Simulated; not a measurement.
**Single-point calculation of HfN (part 2 of 2)**

Continued. System: HfN (Fm-3m, 54 atoms in the cell). Method: DFT PBE, scalar-relativistic, plane waves, PAW, no spin polarisation; cutoff 420 eV, 2×2×2 k-mesh, Gaussian smearing of 0.05 eV. The structure derives from an entry of the Crystallography Open Database.

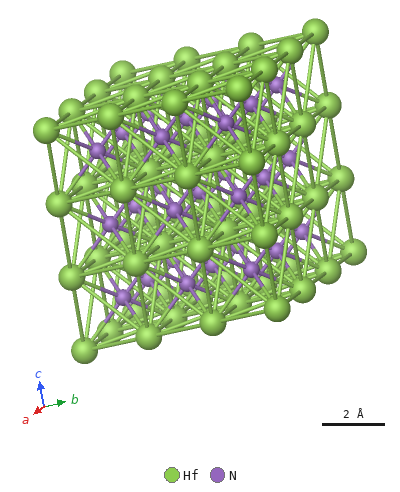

*The structure (ball-and-stick view of the cell of the calculation, seen slightly off an axis). An atom can appear more than once, as a periodic image.*

Output, continued
```
--- Forces (eV/Å), atoms counted from 1 ---
  atom   1  Hf    -0.00000000    -0.00000000     0.00000000
  atom   2  Hf    -0.00000000    -0.00000000     0.00000000
  atom   3  Hf    -0.00000000    -0.00000000     0.00000000
  atom   4  Hf    -0.00000000    -0.00000000     0.00000000
  atom   5  Hf    -0.00000000    -0.00000000     0.00000000
  atom   6  Hf    -0.00000000    -0.00000000    -0.00000000
  atom   7  Hf     0.00000000     0.00000000    -0.00000000
  atom   8  Hf    -0.00000000     0.00000000    -0.00000000
  atom   9  Hf     0.00000000     0.00000000    -0.00000000
  atom  10  Hf     0.00000000    -0.00000000     0.00000000
  atom  11  Hf     0.00000000    -0.00000000    -0.00000000
  atom  12  Hf    -0.00000000     0.00000000     0.00000000
  atom  13  Hf    -0.00000000     0.00000000    -0.00000000
  atom  14  Hf    -0.00000000     0.00000000     0.00000000
  atom  15  Hf    -0.00000000     0.00000000     0.00000000
  atom  16  Hf     0.00000000     0.00000000    -0.00000000
  atom  17  Hf    -0.00000000    -0.00000000    -0.00000000
  atom  18  Hf    -0.00000000     0.00000000    -0.00000000
  atom  19  Hf    -0.00000000     0.00000000    -0.00000000
  atom  20  Hf    -0.00000000     0.00000000    -0.00000000
  atom  21  Hf    -0.00000000     0.00000000     0.00000000
  atom  22  Hf     0.00000000    -0.00000000     0.00000000
  atom  23  Hf    -0.00000000    -0.00000000     0.00000000
  atom  24  Hf    -0.00000000     0.00000000    -0.00000000
  atom  25  Hf    -0.00000000     0.00000000     0.00000000
  atom  26  Hf    -0.00000000     0.00000000    -0.00000000
  atom  27  Hf    -0.00000000     0.00000000    -0.00000000
  atom  28  N      0.00000000    -0.00000000    -0.00000000
  atom  29  N     -0.00000000    -0.00000000     0.00000000
  atom  30  N      0.00000000    -0.00000000     0.00000000
  atom  31  N      0.00000000     0.00000000     0.00000000
  atom  32  N     -0.00000000     0.00000000     0.00000000
  atom  33  N      0.00000000    -0.00000000     0.00000000
  atom  34  N      0.00000000    -0.00000000    -0.00000000
  atom  35  N     -0.00000000    -0.00000000    -0.00000000
  atom  36  N      0.00000000     0.00000000    -0.00000000
  atom  37  N      0.00000000    -0.00000000    -0.00000000
  atom  38  N     -0.00000000    -0.00000000    -0.00000000
  atom  39  N      0.00000000    -0.00000000    -0.00000000
  atom  40  N      0.00000000    -0.00000000     0.00000000
  atom  41  N     -0.00000000    -0.00000000    -0.00000000
  atom  42  N      0.00000000    -0.00000000    -0.00000000
  atom  43  N      0.00000000    -0.00000000    -0.00000000
  atom  44  N      0.00000000    -0.00000000     0.00000000
  atom  45  N     -0.00000000    -0.00000000     0.00000000
  atom  46  N      0.00000000    -0.00000000     0.00000000
  atom  47  N     -0.00000000    -0.00000000    -0.00000000
  atom  48  N     -0.00000000    -0.00000000     0.00000000
  atom  49  N     -0.00000000    -0.00000000     0.00000000
  atom  50  N     -0.00000000    -0.00000000     0.00000000
  atom  51  N      0.00000000    -0.00000000    -0.00000000
  atom  52  N      0.00000000     0.00000000    -0.00000000
  atom  53  N      0.00000000    -0.00000000    -0.00000000
  atom  54  N     -0.00000000    -0.00000000    -0.00000000
  max |Σ_I F_I| component: 1.05e-24 eV/Å
--- Band table (eV) ---
  k-point 0: bands = ["-38.7540", "-38.7073", "-38.7073", "-38.7073", "-38.7073", "-38.7073", "-38.7073", "-38.7073", "-38.7073", "-38.6919", ... 276 levels left out ..., "11.4199", "11.4199", "11.4199", "11.4199", "11.4199", "11.4199", "11.4199", "11.4235", "11.4235", "11.4235", "11.4235", "11.4235", "11.4235", "11.4235", "11.4235", "11.4438", "11.4438", "11.4438", "11.4461", "11.4461", "11.4461", "11.4461", "11.4461", "11.4461", "11.4461", "11.4461", "11.4766", "11.4766", "11.4766",
      "11.4766", "11.4766", "11.4766", "11.4766", "11.4766", "11.4766", "11.4766", "11.4766", "11.4766", "16.3392", "16.3392", "16.3392", "16.3392", "16.3392", "16.3392", "16.3392", "16.3392", "16.8623", "16.8623", "16.8623", "16.8623", "16.8623", "16.8623", "16.8623", "16.8623", "16.8623", "16.8623", "16.8623", "16.8623", "17.3236", "17.3236", "17.3236", "17.3236", "17.3236", "17.3236", "18.3193", "18.3193", "18.3193", "18.3193", "18.3193",
      "18.3193", "18.3193", "18.3193", "18.3193", "18.3193", "18.3193", "18.3193", "18.3193", "18.3193", "18.3193", "18.3193", "18.4236", "18.4236", "18.4236", "18.4236", "18.4236", "18.4236", "18.4236", "18.4236", "18.4236", "18.4236", "18.4236", "18.4236", "18.5292", "18.5292", "18.5292", "18.5292", "18.5292", "18.5292", "18.5292", "18.5292", "18.5292", "18.5292", "18.5292", "18.5292", "20.1920", "20.1920", "20.1920", "20.1920", "20.1920",
      "20.1920", "20.1920", "20.1920", "20.1920", "20.1920", "20.1920", "20.1920", "20.7846", "20.7846", "20.7846", "20.7846", "20.7846", "20.7846", "21.0565", "21.0565", "21.0565", "23.6161", "23.6161", "23.6161", "24.5445", "24.5445", "24.5445", "24.5445", "24.5445", "24.5445", "24.5445", "24.5445", "24.5445", "24.5445", "24.5445", "24.5445", "25.3445", "25.3445", "25.3445", "25.3445", "25.3445", "25.3445", "25.3445", "25.3445", "25.7920",
      "25.9475", "25.9475", "26.3474", "26.3474", "26.3474", "26.3474", "26.3474", "26.3474", "26.3474", "26.3474", "26.3474", "26.3474", "26.3474", "26.3474", "26.3474", "26.3474", "26.3474", "26.3474", "27.1280", "27.1280", "27.1280", "27.1280", "27.1280", "27.1280", "27.1280", "27.1280", "27.1280", "27.1280", "27.1280", "27.1280", "27.4602", "27.4602", "27.4602", "27.4602", "27.4602", "27.4602", "27.7396", "27.7396", "27.7396", "27.7396",
      "27.7396", "27.7396", "27.7396", "27.7396", "27.7396", "27.7396", "27.7396", "27.7396", "28.1519", "28.1519", "28.1519"]
  k-point 1: bands = ["-38.7385", "-38.7385", "-38.7074", "-38.7074", "-38.7074", "-38.7074", "-38.7074", "-38.7074", "-38.6917", "-38.6917", ... 276 levels left out ..., "11.4256", "11.4256", "11.4256", "11.4256", "11.4256", "11.4256", "11.4257", "11.4257", "11.4257", "11.4257", "11.4290", "11.4290", "11.4290", "11.4290", "11.4290", "11.4290", "11.4312", "11.4312", "11.4312", "11.4312", "11.4312", "11.4312", "11.4446", "11.4446", "11.4469", "11.4789", "11.4789", "11.4789", "11.4789",
      "11.4789", "11.4789", "11.4944", "11.4944", "11.4944", "11.4944", "11.4944", "11.4944", "11.5920", "15.0619", "15.9825", "15.9825", "15.9825", "15.9825", "15.9825", "15.9825", "16.9057", "16.9057", "16.9057", "16.9057", "16.9057", "16.9057", "16.9176", "16.9176", "16.9176", "16.9176", "16.9176", "16.9176", "17.7592", "17.7592", "17.8404", "17.8404", "17.8404", "17.8404", "17.8404", "17.8404", "18.0037", "18.0037", "18.0037", "18.0037",
      "18.0037", "18.0037", "18.3629", "18.3629", "18.3629", "18.3629", "18.3629", "18.3629", "18.4267", "18.4267", "18.4267", "18.4267", "18.4267", "18.4267", "18.4918", "18.4918", "18.4918", "18.4918", "18.4918", "18.4918", "18.7417", "18.7417", "18.7417", "18.7417", "18.7417", "18.7417", "18.9109", "18.9109", "18.9109", "18.9109", "18.9109", "18.9109", "19.0118", "19.0118", "19.3898", "19.3898", "19.3898", "19.3898", "19.3898", "19.3898",
      "19.5624", "19.5624", "19.5624", "19.5624", "19.5624", "19.5624", "19.8091", "19.8091", "19.8091", "19.8091", "22.0764", "22.0764", "22.0764", "22.0764", "22.0764", "22.0764", "22.9157", "22.9157", "22.9157", "22.9157", "22.9157", "22.9157", "24.1071", "24.1071", "24.4521", "24.4521", "24.4521", "24.4521", "25.3073", "25.3073", "25.3073", "25.3073", "25.3073", "25.3073", "25.5287", "25.5287", "25.5287", "25.5287", "25.5287", "25.5287",
      "25.7625", "25.7625", "25.7625", "25.7625", "25.7625", "25.7625", "26.5272", "26.5272", "26.5272", "26.5272", "26.5272", "26.5273", "27.1019", "27.1019", "27.1019", "27.1019", "27.1019", "27.1019", "27.1777", "27.1777", "27.1777", "27.1777", "27.1777", "27.1777", "27.2525", "27.3126", "27.3126", "27.3126", "27.3126", "27.3126", "27.3126", "27.4402", "27.4402", "27.6841", "27.6841", "27.7561", "27.7561", "27.7561", "27.7561", "28.3200",
      "28.3200", "28.3200", "28.3200", "28.3200", "28.3200", "28.4491", "28.4751", "28.4751", "28.4751", "28.4751", "28.4751"]
  k-point 2: bands = ["-38.7333", "-38.7333", "-38.7177", "-38.7177", "-38.7177", "-38.7177", "-38.6866", "-38.6866", "-38.6866", "-38.6866", ... 276 levels left out ..., "11.4254", "11.4254", "11.4279", "11.4279", "11.4279", "11.4279", "11.4279", "11.4279", "11.4279", "11.4279", "11.4287", "11.4287", "11.4287", "11.4287", "11.4361", "11.4361", "11.4361", "11.4361", "11.4427", "11.4427", "11.4427", "11.4427", "11.4532", "11.4532", "11.4532", "11.4532", "11.4532", "11.4532", "11.4532",
      "11.4532", "11.5079", "11.5079", "11.5079", "11.5079", "11.5079", "11.5079", "11.5079", "11.5079", "15.9596", "15.9596", "15.9596", "15.9596", "15.9596", "15.9596", "15.9596", "15.9596", "16.8429", "16.8429", "16.8429", "16.8429", "16.8429", "16.8429", "16.8429", "16.8429", "17.3513", "17.3513", "17.3513", "17.3513", "18.0271", "18.0271", "18.0271", "18.0271", "18.0271", "18.0271", "18.0271", "18.0271", "18.1748", "18.1748", "18.3012",
      "18.3012", "18.3012", "18.3012", "18.3012", "18.3012", "18.3012", "18.3012", "18.3904", "18.3904", "18.3904", "18.3904", "18.4609", "18.4609", "18.4609", "18.4609", "18.5375", "18.5375", "18.5375", "18.5375", "18.5375", "18.5375", "18.5375", "18.5375", "18.5543", "18.6258", "18.6258", "18.6258", "18.6258", "18.7457", "18.7457", "18.7457", "18.7457", "18.8287", "18.8287", "18.8287", "18.8287", "18.8287", "18.8287", "18.8287", "18.8287",
      "19.3783", "19.3783", "19.3783", "19.3783", "20.1412", "20.3513", "20.3513", "20.3761", "20.3761", "20.3761", "20.3761", "22.4301", "22.4301", "23.2240", "23.2240", "23.2240", "23.2240", "23.5911", "23.5911", "23.5911", "23.5911", "23.5911", "23.5911", "23.5911", "23.5911", "24.6865", "24.6865", "24.6865", "24.6865", "24.8320", "24.8320", "24.8320", "24.8320", "24.8551", "24.8551", "24.8551", "24.8551", "24.8551", "24.8551", "24.8551",
      "24.8551", "25.6349", "25.6349", "25.6349", "25.6349", "26.4045", "26.4045", "26.4596", "26.4596", "26.7740", "26.7740", "26.7740", "26.7740", "26.9503", "26.9503", "26.9503", "26.9503", "27.0781", "27.0781", "27.0781", "27.0781", "27.5706", "27.5706", "27.5706", "27.5706", "27.5706", "27.5706", "27.5706", "27.5706", "27.6075", "27.6075", "27.6075", "27.6075", "27.6075", "27.6075", "27.6075", "27.6075", "28.0485", "28.0485", "28.0485",
      "28.0485", "28.0485", "28.0485", "28.0485", "28.0485", "28.0898", "28.1709", "28.1709", "28.1709", "28.1709", "28.1709"]
```

Results in brief

```json
{"quantity": "outcome", "value": "converged"}
{"quantity": "space group (tolerance 0.01 Å)", "value": "Fm-3m (225)"}
{"quantity": "electrons treated", "value": "837"}
{"quantity": "free energy", "value": "−434935.3101 eV"}
{"quantity": "Fermi energy", "value": "24.131 eV"}
{"quantity": "gap on the k-point mesh", "value": "none (metallic)"}
{"quantity": "largest force (length of the vector)", "value": "under 0.001 eV/Å"}
{"quantity": "wall time", "value": "13 s (CPU time 97 s)"}
{"quantity": "peak memory", "value": "4 GiB"}
```

Notes

The program warns: the structure was made exactly symmetric. Spin–orbit coupling is left out, which matters for Hf. The cell holds an odd number of electrons but the run has no spin polarisation.

Hardware used: 8 threads of Arm Neoverse V1. The host was shared with other jobs. The program was a development build.
